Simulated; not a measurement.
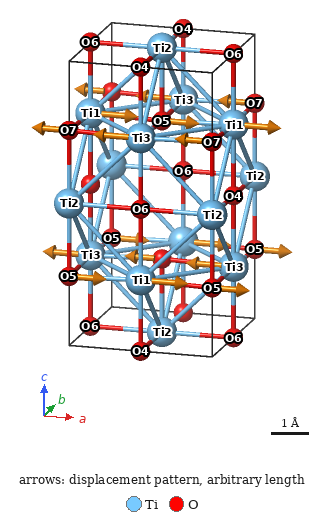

The lowest optical mode of a crystal of Ti3O4, space group I4/mmm (No. 139), at the zone centre. The orange arrows give the relative displacements of the atoms. A ball-and-stick model of the conventional cell (2 times the calculation's cell), seen slightly off an axis. Lengths and directions refer to the drawn axes.

The calculation used DFT PBEsol, scalar-relativistic, plane waves, PAW. Settings: plane-wave cutoff 420 eV; k-point mesh 12 × 12 × 12; occupations fermi dirac; smearing width 0.15 eV; no spin polarisation.

The frequencies depend somewhat on the k-mesh and the smearing.

Question: Is the structure stable against all modes at this point?

Answer: Yes: this softest mode has a real frequency, and so have all others here. That speaks for this wave vector alone: the rest of the zone isn't judged here. This is the E_g mode (doubly degenerate; one member of the set is drawn) at 14.8 meV, the lowest optical level, Raman-active by symmetry. The Ti (2b) and O (4c) atoms stay at rest; atoms of one kind move against one another, with no net shift of any sublattice; the kinetic energy is shared as Ti 81 %, O 19 %.

Cost: the PBEsol phonon run behind this took 19 min of wall time on 2 threads of AMD EPYC (Zen 3), with a peak memory of 2.6 GiB. Launch command: `dft run input.yaml --threads 2 --pin off --max-ram 6144MiB --backend cpu --events-out ev --progress --plain --runs-dir out`. The host was shared with other jobs. The program was a development build.
